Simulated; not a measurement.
GePt$_{3}$

```
Ge Pt
1.0
     7.83336    0.00000    0.10192
     0.00000    7.82460    0.00000
    -3.85667    0.00000    3.88498
Ge Pt
4 12
Direct
  0.26990 0.00000 0.49802
  0.76990 0.50000 0.49802
  0.23010 0.50000 0.50198
  0.73010 0.00000 0.50198
  0.00000 0.73474 0.50000
  0.50000 0.23474 0.50000
  0.00000 0.26526 0.50000
  0.50000 0.76526 0.50000
  0.22010 0.50000 0.04515
  0.72010 0.00000 0.04515
  0.27990 0.00000 0.95485
  0.77990 0.50000 0.95485
  0.00000 0.19876 0.00000
  0.50000 0.69876 0.00000
  0.00000 0.80124 0.00000
  0.50000 0.30124 0.00000
```

Space group C2/m; a cell that goes back to a database of computed crystals (as listed there, or changed since), not necessarily the ambient phase.

Theory: DFT PBEsol, scalar-relativistic, plane waves, PAW.

### Predict the valence pseudo-density and electron localisation function between the atoms.

Ge–Pt (2.45 Å): ρ at the midpoint is about 0.58 e/Å³; the ELF is about 0.45 at the midpoint.
Ge–Pt (2.59 Å): ρ is about 0.44 e/Å³ halfway; the ELF is about 0.35 at the midpoint.

### Does the calculation give a band gap?

It is metallic or semimetallic at this level of theory: no gap opens.

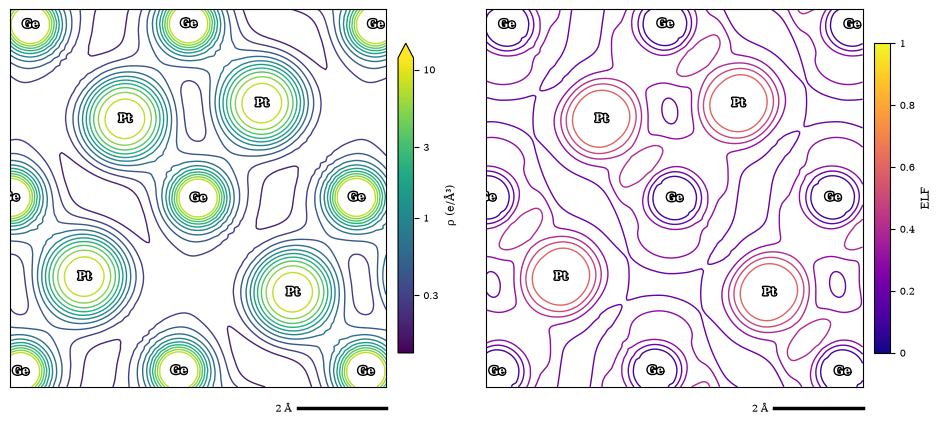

Computed valence pseudo-density and electron localisation function on the (010) plane of the conventional cell, in this order. 

Core electrons are frozen (PAW), and the valence fields are smoothed inside the atomic spheres.

Cost: the PBEsol single point behind this (8 atoms in its input) needed 46 s (wall time) on 2 threads of Intel Xeon 6975P-C (Granite Rapids), with a peak memory of 1.8 GiB. Launch command: `dft run input.yaml --threads 2 --pin off --max-ram 5120MiB --backend cpu --events-out ev --progress --plain --runs-dir out`. The host was shared, and the program was a development build.
